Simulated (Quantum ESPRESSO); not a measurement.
Run report: Re, band-structure run (part 2 of 2)

The same run, continued: Re (P6₃/mmc, 2 atoms in the cell); Kohn-Sham DFT of a periodic cell, LDA, PseudoDojo 0.4.1 SR LDA standard, no spin polarisation (Quantum ESPRESSO 7.5); cutoff 979.61 eV, 11×11×6 k-mesh, fermi-dirac of 0.05 eV. The structure derives from an entry of the Crystallography Open Database.

Geometry of the input (Å; fractional positions):
```
2.7608  0.0000  0.0000
-1.3804  2.3909  0.0000
0.0000  0.0000  4.4582
Re 0.6667  0.3333  0.7500
Re 0.3333  0.6667  0.2500
```

### Output, continued
```
          k = 0.0000 0.2099 0.1032 (  2036 PWs)   bands (ev):

   -56.0440 -55.9525 -18.3386 -17.7061 -17.6114 -17.5297 -17.3465 -17.3407
    15.5163  18.3114  20.9880  21.0194  22.0372  22.8580  23.0428  23.7794
    24.2340  24.3625  27.5441  29.6061  34.9180  39.2503

          k = 0.0000 0.2099 0.2064 (  2035 PWs)   bands (ev):

   -56.0247 -55.9720 -18.1885 -17.7737 -17.6257 -17.4902 -17.4265 -17.3811
    16.3017  18.2198  20.3141  21.1113  21.4599  22.6091  22.7753  23.4158
    25.1282  25.4258  27.0653  28.1469  36.9230  38.9273

          k = 0.0000 0.2099-0.3096 (  2024 PWs)   bands (ev):

   -55.9984 -55.9984 -17.9810 -17.9810 -17.5291 -17.5291 -17.4359 -17.4359
    17.3807  17.3807  20.4891  20.4891  21.9210  21.9210  22.9932  22.9932
    26.1853  26.1853  26.7477  26.7477  38.4993  38.4993

          k = 0.0000 0.3149 0.0000 (  2062 PWs)   bands (ev):

   -56.0207 -55.9346 -18.2609 -17.9841 -17.8081 -17.6206 -17.3830 -17.3691
    16.4736  18.5873  20.1597  20.8763  22.0278  22.5824  23.0536  24.7372
    24.7910  25.4450  27.9429  32.9701  33.0474  38.1531

          k = 0.0000 0.3149 0.1032 (  2053 PWs)   bands (ev):

   -56.0149 -55.9404 -18.2608 -17.9306 -17.8465 -17.6040 -17.3994 -17.3862
    16.6332  18.7064  19.9690  20.8994  21.7095  22.7238  23.0844  24.8834
    25.0098  25.2809  27.7367  30.9238  34.6851  38.6973

          k = 0.0000 0.3149 0.2064 (  2039 PWs)   bands (ev):

   -55.9992 -55.9562 -18.2246 -18.0003 -17.7498 -17.5586 -17.4651 -17.4329
    17.1094  18.6539  19.7020  20.7800  21.6386  22.7406  23.1311  24.4535
    25.6153  25.7998  27.1534  28.9268  36.0275  39.8988

          k = 0.0000 0.3149-0.3096 (  2030 PWs)   bands (ev):

   -55.9777 -55.9777 -18.1305 -18.1305 -17.5901 -17.5901 -17.4961 -17.4961
    17.8629  17.8629  20.2159  20.2159  22.1294  22.1294  23.7479  23.7479
    26.3613  26.3613  27.1475  27.1475  38.0080  38.0080

          k = 0.0000 0.4199 0.0000 (  2038 PWs)   bands (ev):

   -55.9901 -55.9272 -18.2158 -18.1119 -18.0269 -17.6882 -17.4722 -17.4103
    17.4727  18.2498  19.1609  21.3376  22.1311  22.6590  22.6757  26.4008
    26.5288  26.9054  28.1069  32.8351  34.9069  35.0694

          k = 0.0000 0.4199 0.1032 (  2056 PWs)   bands (ev):

   -55.9859 -55.9314 -18.3006 -18.0983 -17.9553 -17.6700 -17.4699 -17.4293
    17.3442  18.3451  19.4924  20.6577  22.3700  22.5618  23.3267  26.4034
    26.4985  26.5634  27.9105  31.6356  34.0822  36.9916

          k = 0.0000 0.4199 0.2064 (  2052 PWs)   bands (ev):

   -55.9744 -55.9429 -18.3467 -18.2103 -17.7630 -17.6199 -17.4985 -17.4809
    17.3498  18.3196  19.5581  20.3525  22.7232  23.0613  23.7623  25.3705
    26.6814  26.7606  27.5336  29.4492  34.8605  37.7278

          k = 0.0000 0.4199-0.3096 (  2044 PWs)   bands (ev):

   -55.9587 -55.9587 -18.3103 -18.3103 -17.5976 -17.5976 -17.5508 -17.5508
    17.7479  17.7479  19.9593  19.9593  23.4011  23.4011  24.1208  24.1208
    27.1255  27.1255  27.6435  27.6435  36.4411  36.4411

          k = 0.0000 0.5249 0.0000 (  2048 PWs)   bands (ev):

   -55.9691 -55.9255 -18.3520 -18.1531 -17.9940 -17.7275 -17.5543 -17.4352
    17.8307  17.9922  18.6446  21.8893  21.9850  22.4696  23.1659  27.6005
    28.1062  28.1752  28.9079  31.9427  33.5380  36.0972

          k = 0.0000 0.5249 0.1032 (  2045 PWs)   bands (ev):

   -55.9662 -55.9285 -18.4010 -18.2140 -17.8982 -17.7083 -17.5350 -17.4552
    17.4645  17.9973  19.4021  20.5745  22.1583  23.0557  23.9969  27.2305
    27.7087  28.2112  28.5948  31.1947  33.4941  35.6734

          k = 0.0000 0.5249 0.2064 (  2045 PWs)   bands (ev):

   -55.9582 -55.9364 -18.4484 -18.3323 -17.7293 -17.6557 -17.5282 -17.5096
    17.2603  18.0444  19.5521  20.0478  22.9445  23.3581  25.2082  25.7235
    27.7990  27.9407  28.1071  29.7070  33.7931  35.0706

          k = 0.0000 0.5249-0.3096 (  2060 PWs)   bands (ev):

   -55.9473 -55.9473 -18.4249 -18.4249 -17.5917 -17.5917 -17.5831 -17.5831
    17.5627  17.5627  19.7461  19.7461  24.1807  24.1807  24.5983  24.5983
    27.9530  27.9530  28.3967  28.3967  34.4034  34.4034

          k = 0.0909 0.1575 0.0000 (  2045 PWs)   bands (ev):

   -56.0580 -55.9483 -18.4221 -17.6524 -17.5696 -17.4576 -17.3270 -17.3020
    14.9423  18.0604  21.0102  22.0701  22.4445  23.0213  23.1513  23.1652
    23.9054  23.9929  27.5084  30.1423  33.5739  39.3314

          k = 0.0909 0.1575 0.1032 (  2033 PWs)   bands (ev):

   -56.0507 -55.9557 -18.3605 -17.6317 -17.5831 -17.4899 -17.3409 -17.3318
    15.2406  18.1110  21.0832  21.3313  22.2240  22.7434  22.9728  23.5304
    24.2703  24.3076  27.4298  29.2227  34.9797  38.7659

          k = 0.0909 0.1575 0.2064 (  2028 PWs)   bands (ev):

   -56.0307 -55.9759 -18.1907 -17.7220 -17.5752 -17.4885 -17.3981 -17.3783
    16.0682  18.0019  20.5536  21.2159  21.5001  22.5572  22.7032  23.1735
    25.1293  25.4089  27.0176  27.9585  37.1721  38.4421

          k = 0.0909 0.1575-0.3096 (  2026 PWs)   bands (ev):

   -56.0033 -56.0033 -17.9557 -17.9557 -17.5011 -17.5011 -17.4233 -17.4233
    17.1823  17.1823  20.6175  20.6175  21.9240  21.9240  22.8165  22.8165
    26.1695  26.1695  26.6954  26.6954  38.3830  38.3830

          k = 0.0909 0.2624 0.0000 (  2050 PWs)   bands (ev):

   -56.0318 -55.9382 -18.3108 -17.8599 -17.7558 -17.5665 -17.3798 -17.3563
    16.0680  18.7861  20.4804  20.6997  22.0564  22.3966  23.5474  23.8622
    24.4000  25.2335  27.7194  32.2970  33.2347  39.3796

          k = 0.0909 0.2624 0.1032 (  2051 PWs)   bands (ev):

   -56.0255 -55.9445 -18.2815 -17.8297 -17.7775 -17.5758 -17.3989 -17.3691
    16.2953  18.9014  20.2683  20.5926  21.8451  22.5385  23.1524  24.0865
    24.7972  25.1879  27.5666  30.6271  34.8601  39.5369

          k = 0.0909 0.2624 0.2064 (  2043 PWs)   bands (ev):

   -56.0085 -55.9617 -18.1942 -17.9104 -17.7024 -17.5644 -17.4478 -17.4201
    16.9402  18.8272  19.8036  20.7870  21.3544  22.3603  23.0725  24.0022
    25.4464  25.7606  27.0454  28.7898  36.5518  39.7628

          k = 0.0909 0.2624-0.3096 (  2032 PWs)   bands (ev):

   -55.9851 -55.9851 -18.0598 -18.0598 -17.5848 -17.5848 -17.4768 -17.4768
    17.8847  17.8847  20.3084  20.3084  21.6699  21.6699  23.5282  23.5282
    26.2431  26.2431  27.1177  27.1177  38.4529  38.4529

          k = 0.0909 0.3674 0.0000 (  2052 PWs)   bands (ev):

   -56.0011 -55.9293 -18.1682 -18.0990 -17.9497 -17.6719 -17.4365 -17.4327
    17.2874  18.7177  19.5688  20.7609  21.9840  22.2600  23.0266  25.0256
    25.9479  26.8576  27.8812  32.9320  34.4195  36.4325

          k = 0.0909 0.3674 0.1032 (  2045 PWs)   bands (ev):

   -55.9963 -55.9341 -18.2441 -18.0324 -17.9276 -17.6667 -17.4643 -17.4223
    17.3187  18.8573  19.5374  20.6906  21.8044  22.5535  22.9446  25.0340
    26.1879  26.4852  27.8093  31.6149  34.5863  37.7436

          k = 0.0909 0.3674 0.2064 (  2053 PWs)   bands (ev):

   -55.9832 -55.9473 -18.2721 -18.1209 -17.7671 -17.6324 -17.5155 -17.4481
    17.5289  18.7392  19.5689  20.7029  21.7842  22.5898  23.1505  24.8200
    26.2415  26.6700  27.5408  29.4622  35.5949  39.0293

          k = 0.0909 0.3674-0.3096 (  2052 PWs)   bands (ev):

   -55.9653 -55.9653 -18.2228 -18.2228 -17.6361 -17.6361 -17.5188 -17.5188
    18.0391  18.0391  20.2117  20.2117  22.1792  22.1792  23.9254  23.9254
    27.0343  27.0343  27.5736  27.5736  37.4514  37.4514

          k = 0.0909 0.4724 0.0000 (  2055 PWs)   bands (ev):

   -55.9746 -55.9255 -18.2814 -18.0954 -18.0270 -17.7467 -17.5299 -17.4727
    18.0100  18.3337  18.8448  21.4163  21.7915  22.5720  22.9823  26.6060
    27.2664  27.9631  28.6285  33.2103  33.4278  35.8856

          k = 0.0909 0.4724 0.1032 (  2051 PWs)   bands (ev):

   -55.9713 -55.9288 -18.3375 -18.1606 -17.9205 -17.7266 -17.5324 -17.4719
    17.6769  18.4220  19.4496  20.5338  21.9628  23.0297  23.2701  26.4223
    27.1931  27.4957  28.7346  32.0791  33.4336  36.4545

          k = 0.0909 0.4724 0.2064 (  2052 PWs)   bands (ev):

   -55.9623 -55.9378 -18.3874 -18.2738 -17.7755 -17.6565 -17.5738 -17.4752
    17.5309  18.4262  19.5489  20.3708  22.1375  23.4424  23.9133  25.3942
    26.8150  28.0170  28.4882  30.0305  34.2152  36.3925

          k = 0.0909 0.4724-0.3096 (  2058 PWs)   bands (ev):

   -55.9501 -55.9501 -18.3641 -18.3641 -17.6729 -17.6729 -17.5323 -17.5323
    17.8578  17.8578  19.9775  19.9775  23.0951  23.0951  24.4040  24.4040
    27.5555  27.5555  28.7261  28.7261  35.4056  35.4056

          k = 0.0909 0.5774 0.0000 (  2055 PWs)   bands (ev):

   -55.9629 -55.9258 -18.3487 -18.1495 -17.9561 -17.7737 -17.5828 -17.4877
    18.1199  18.2345  18.5965  21.7551  21.8696  22.3795  23.2629  27.7203
    27.7289  27.9858  30.0518  31.1976  34.1818  34.6061

          k = 0.0909 0.5774 0.1032 (  2059 PWs)   bands (ev):

   -55.9604 -55.9283 -18.3924 -18.2107 -17.8876 -17.7387 -17.5735 -17.4909
    17.6690  18.2377  19.4908  20.5290  21.7958  23.3384  23.6893  27.0896
    27.6685  27.9503  29.6682  31.0154  34.0485  34.9959

          k = 0.0909 0.5774 0.2064 (  2053 PWs)   bands (ev):

   -55.9537 -55.9351 -18.4387 -18.3289 -17.7808 -17.6374 -17.6096 -17.4887
    17.4548  18.2966  19.5851  20.2211  22.0408  23.9740  24.3972  25.7024
    27.5605  28.1636  28.9771  30.4598  33.9435  34.5041

          k = 0.0909 0.5774-0.3096 (  2056 PWs)   bands (ev):

   -55.9444 -55.9444 -18.4185 -18.4185 -17.6880 -17.6880 -17.5333 -17.5333
    17.7642  17.7642  19.8696  19.8696  23.2523  23.2523  24.9990  24.9990
    27.6127  27.6127  29.6223  29.6223  34.0941  34.0941

          k = 0.1818 0.3149 0.0000 (  2045 PWs)   bands (ev):

   -56.0051 -55.9302 -18.1880 -17.9841 -17.9783 -17.6460 -17.4766 -17.4244
    17.2712  19.4659  19.8018  19.9090  21.7673  22.1198  23.2712  24.3691
    25.8958  26.8736  27.6796  33.0305  34.3368  37.2929

          k = 0.1818 0.3149 0.1032 (  2052 PWs)   bands (ev):

   -56.0001 -55.9352 -18.2221 -18.0018 -17.8941 -17.6711 -17.4923 -17.4159
    17.3879  19.4158  19.8133  19.9979  21.7511  22.2120  22.8876  24.4964
    26.2262  26.4378  27.7277  31.6851  34.8843  38.3878

          k = 0.1818 0.3149 0.2064 (  2053 PWs)   bands (ev):

   -55.9864 -55.9490 -18.2313 -18.0796 -17.7408 -17.6813 -17.5265 -17.4374
    17.7423  18.9755  20.0880  20.2961  21.4868  21.9959  22.8242  24.5692
    26.2032  26.7625  27.5805  29.5595  36.1197  38.7991

          k = 0.1818 0.3149-0.3096 (  2060 PWs)   bands (ev):

   -55.9677 -55.9677 -18.1756 -18.1756 -17.6642 -17.6642 -17.5086 -17.5086
    18.3143  18.3143  20.4794  20.4794  21.3534  21.3534  23.7032  23.7032
    27.1780  27.1780  27.5952  27.5952  38.0243  38.0243

          k = 0.1818 0.4199 0.0000 (  2065 PWs)   bands (ev):

   -55.9777 -55.9256 -18.1683 -18.0633 -18.0460 -17.7658 -17.5623 -17.5159
    18.3815  19.0731  19.2036  20.3671  21.5131  22.6996  22.7462  25.3034
    27.1622  27.6392  28.6693  33.1583  34.5002  35.2712

          k = 0.1818 0.4199 0.1032 (  2052 PWs)   bands (ev):

   -55.9742 -55.9291 -18.2362 -18.1372 -17.8998 -17.7805 -17.5846 -17.4798
    18.2244  19.1332  19.3809  20.3924  21.7030  22.4085  22.7654  25.3267
    26.8154  27.5495  28.9287  32.7029  33.6537  35.8237

          k = 0.1818 0.4199 0.2064 (  2051 PWs)   bands (ev):

   -55.9647 -55.9387 -18.2978 -18.2143 -17.8135 -17.7307 -17.5955 -17.4599
    18.1516  18.8548  19.7776  20.8732  21.5091  22.0680  23.0207  24.8640
    26.4509  28.1653  28.9990  30.4171  34.8122  36.8884

          k = 0.1818 0.4199-0.3096 (  2058 PWs)   bands (ev):

   -55.9517 -55.9517 -18.2852 -18.2852 -17.7578 -17.7578 -17.5111 -17.5111
    18.3906  18.3906  20.4637  20.4637  21.7986  21.7986  23.6643  23.6643
    27.7857  27.7857  29.0230  29.0230  36.4324  36.4324

          k = 0.1818 0.5249 0.0000 (  2052 PWs)   bands (ev):

   -55.9579 -55.9264 -18.2754 -18.0915 -17.9250 -17.8629 -17.6094 -17.6067
    18.6723  18.8363  18.9016  21.1219  21.5430  22.2730  23.3345  26.5470
    27.5916  27.6115  30.0583  31.4970  33.3333  35.1856

          k = 0.1818 0.5249 0.1032 (  2052 PWs)   bands (ev):

   -55.9558 -55.9285 -18.3119 -18.1588 -17.9297 -17.7713 -17.6560 -17.5381
    18.2037  19.0466  19.5496  20.4038  21.5238  22.6719  23.4505  26.4442
    26.8198  27.9011  30.1323  31.4897  34.0500  34.7432

          k = 0.1818 0.5249 0.2064 (  2064 PWs)   bands (ev):

   -55.9500 -55.9343 -18.3600 -18.2711 -17.8940 -17.7395 -17.6058 -17.4851
    18.0522  19.0332  19.6531  20.8074  21.0660  22.8538  23.8617  25.1421
    26.8616  28.1379  30.3315  31.2992  34.0201  35.2455

          k = 0.1818 0.5249-0.3096 (  2052 PWs)   bands (ev):

   -55.9421 -55.9421 -18.3499 -18.3499 -17.8194 -17.8194 -17.5059 -17.5059
    18.3566  18.3566  20.2794  20.2794  22.0973  22.0973  24.2978  24.2978
    27.5553  27.5553  30.8032  30.8032  34.5953  34.5953

          k = 0.2727 0.4724 0.0000 (  2051 PWs)   bands (ev):

   -55.9559 -55.9267 -18.2006 -18.0848 -17.9127 -17.8843 -17.7012 -17.6163
    18.7319  19.2095  19.8540  20.1699  21.4154  22.2473  23.3258  25.8992
    27.4317  27.5262  30.0579  31.4580  32.9669  35.7578

          k = 0.2727 0.4724 0.1032 (  2059 PWs)   bands (ev):

   -55.9539 -55.9287 -18.2078 -18.1824 -17.9359 -17.8152 -17.6987 -17.5546
    18.7706  19.1177  20.0299  20.0561  21.7640  21.8790  23.2700  25.9386
    26.6051  27.8871  30.2658  31.6678  33.7729  34.8009

          k = 0.2727 0.4724 0.2064 (  2052 PWs)   bands (ev):

   -55.9486 -55.9340 -18.2763 -18.2516 -17.9537 -17.8223 -17.5930 -17.4873
    18.7993  18.8901  20.1421  20.5857  21.2936  22.0005  23.2548  24.8239
    26.7039  28.1454  30.6515  31.9749  33.9816  35.1479

          k = 0.2727 0.4724-0.3096 (  2050 PWs)   bands (ev):

   -55.9413 -55.9413 -18.2957 -18.2957 -17.8961 -17.8961 -17.4977 -17.4977
    18.7880  18.7880  20.4997  20.4997  21.6190  21.6190  23.6674  23.6674
    27.5981  27.5981  31.2756  31.2756  35.0752  35.0752

          k = 0.2727 0.5774 0.0000 (  2059 PWs)   bands (ev):

   -55.9437 -55.9312 -18.2129 -18.0225 -17.9888 -17.8218 -17.7630 -17.6948
    18.6083  19.5380  19.6771  20.6292  21.5478  21.8918  23.6802  26.5869
    27.1809  27.3535  30.3162  30.4484  32.2913  37.5789

          k = 0.2727 0.5774 0.1032 (  2054 PWs)   bands (ev):

   -55.9429 -55.9320 -18.2205 -18.1029 -18.0570 -17.8000 -17.7066 -17.6108
    18.7032  19.5706  19.7189  20.3420  21.5734  21.9326  23.6492  26.4207
    26.7043  27.3823  30.6548  30.7069  33.2601  37.0605

          k = 0.2727 0.5774 0.2064 (  2060 PWs)   bands (ev):

   -55.9406 -55.9343 -18.2690 -18.2216 -18.0452 -17.8724 -17.5646 -17.5132
    18.8168  19.4667  19.9218  20.1891  21.5499  21.9075  23.6553  24.9005
    26.9582  27.4677  31.5613  31.8285  34.6102  35.7784

          k = 0.2727 0.5774-0.3096 (  2054 PWs)   bands (ev):

   -55.9374 -55.9374 -18.2839 -18.2839 -17.9641 -17.9641 -17.4920 -17.4920
    19.0249  19.0249  20.2816  20.2816  21.6515  21.6515  23.9370  23.9370
    27.2451  27.2451  32.7488  32.7488  34.2545  34.2545

     the Fermi energy is    23.8103 ev

!    total energy              =    -347.50008991 Ry
     estimated scf accuracy    <          8.0E-11 Ry
     smearing contrib. (-TS)   =      -0.00098404 Ry
     internal energy E=F+TS    =    -347.49910587 Ry

     The total energy is F=E-TS. E is the sum of the following terms:
     one-electron contribution =     -35.97571598 Ry
     hartree contribution      =      37.97864154 Ry
     xc contribution           =     -68.84046089 Ry
     ewald contribution        =    -280.66157054 Ry

     convergence has been achieved in   8 iterations

     Forces acting on atoms (cartesian axes, Ry/au):

     atom    1 type  1   force =     0.00000000    0.00000000    0.00000000
     atom    2 type  1   force =     0.00000000    0.00000000    0.00000000

     Total force =     0.000000     Total SCF correction =     0.000000

     Computing stress (Cartesian axis) and pressure

          total   stress  (Ry/bohr**3)                   (kbar)     P=     -108.49
  -0.00072968  -0.00000000  -0.00000000         -107.34       -0.00       -0.00
  -0.00000000  -0.00072968  -0.00000000           -0.00     -107.34       -0.00
  -0.00000000  -0.00000000  -0.00075315           -0.00       -0.00     -110.79

=------------------------------------------------------------------------------=
   JOB DONE.
=------------------------------------------------------------------------------=
```

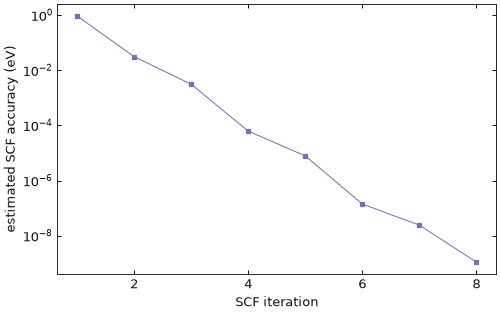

Figure 1. Convergence of the self-consistent field: estimated SCF accuracy against the iteration. The field takes 8 iterations in all.

Time and hardware: the LDA band structure behind this (2 atoms in its input) took 43 s of wall time on one thread of Intel Xeon Platinum 8488C (Sapphire Rapids). The host was shared, so the time is rough.
